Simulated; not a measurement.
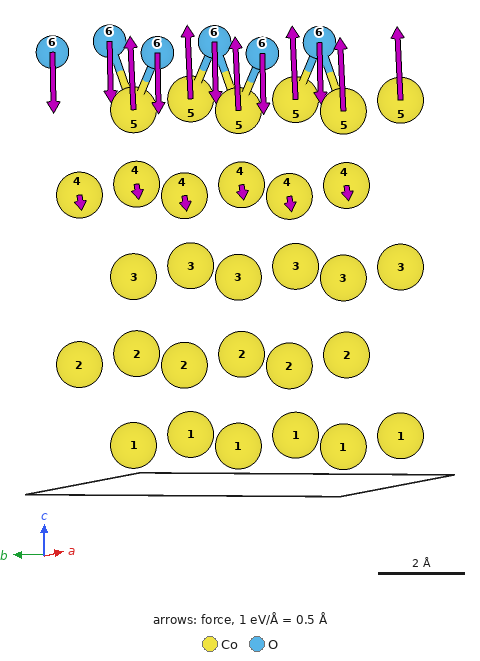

Starting geometry of a slab of composition Co$_{5}$O (cut from the P6_3/mmc phase) with the computed forces as purple arrows. Style: ball-and-stick. Shown: the 2 × 3 repeat of the cell, outlined in the plane, without the vacuum, from a free direction.

Case: O put at a bridge Co-Co site. The slab is the (0 0 1) face of Co with O on it. 2 atoms are held fixed.

All numbers below come from an electronic-structure code, DFT PBEsol, scalar-relativistic, plane waves, PAW.

Input
```yaml
crystal:
  lattice:
    - [2.4564222732, 0.0, 0.0]
    - [-1.2282111366, 2.127324091, 0.0]
    - [0.0, 0.0, 26.9388271088]
  atoms:
    - { symbol: Co, position: [0.6666666667, 0.3333333333, 0.3155296986], spin: 1.94 }
    - { symbol: Co, position: [0.3333333333, 0.6666666667, 0.3892042788], spin: 1.87 }
    - { symbol: Co, position: [0.6666666667, 0.3333333333, 0.4631034765], spin: 1.83 }
    - { symbol: Co, position: [0.3333333333, 0.6666666667, 0.5374082406], spin: 1.86 }
    - { symbol: Co, position: [0.6666666667, 0.3333333333, 0.6089479136], spin: 1.92 }
    - { symbol: O, position: [0.1666666667, -0.1666666667, 0.6638872023], spin: 2.0 }
basis:
  ecutwfc: 420
kpoints:
  mp_grid: { grid: [12, 12, 1] }
hamiltonian:
  xc: pbesol
scf:
  occupations: { method: gaussian, width: 0.1 }
output:
  forces: true
  eigenvalues: true
  populations: true
magnetization:
  spin_polarized: true
relax:
  adjacent_minimum: "off"
  f_tol: 0.03
  max_steps: 70
  constraints: [{ sites: [0, 1] }]
efield:
  axis: 3
  dipole_correction: true
  ramp_width: 0.04
```

Command:
```bash
dft run input.yaml --threads 2 --pin off --max-ram 5120MiB --backend cpu --events-out ev --progress --plain --runs-dir out
```

Q: What follows when this structure is relaxed?

A: It isn't relaxed: the largest force vector, on Co5, is 3.52 eV/Å. The final displacements follow the starting forces only in part (cosine between the two patterns 0.40). O6 moves most: 0.75 Å at 69° to the normal (−c side). By element the largest moves are O 0.75 Å, Co 0.16 Å. The cell doesn't change. Among the contacts that change: Co5–O6 2.592 → 1.763 Å, Co5–O6 (another image) 1.923 → 1.762 Å, Co4–Co5 2.393 → 2.542 Å, Co3–Co4 2.453 → 2.421 Å. New near contacts form, among them: Co5–O6 (2.59 → 1.76 Å). Bond angles that change, for instance: O6–Co5–O6 79.4° → 88.4°, Co5–O6–Co5 79.4° → 88.4°. Over 7 accepted moves (8 points after the start) the energy falls by 1.367 eV per cell of the calculation. Largest force component left free by the constraints: 3.5 eV/Å at the start, 0.019 eV/Å at the end. 1 step only repeated the SCF at the same geometry.

Limits of the set-up: the periodic images lie only 2.5 Å apart, so the values are limited by the cell's size.

Timing: a run of the PBEsol relaxation behind this (6 atoms in its input) took 9.3 min (wall time) on 2 threads of Arm Neoverse V2, with a peak memory of 0.87 GiB. The host was shared, and the program was a development build.
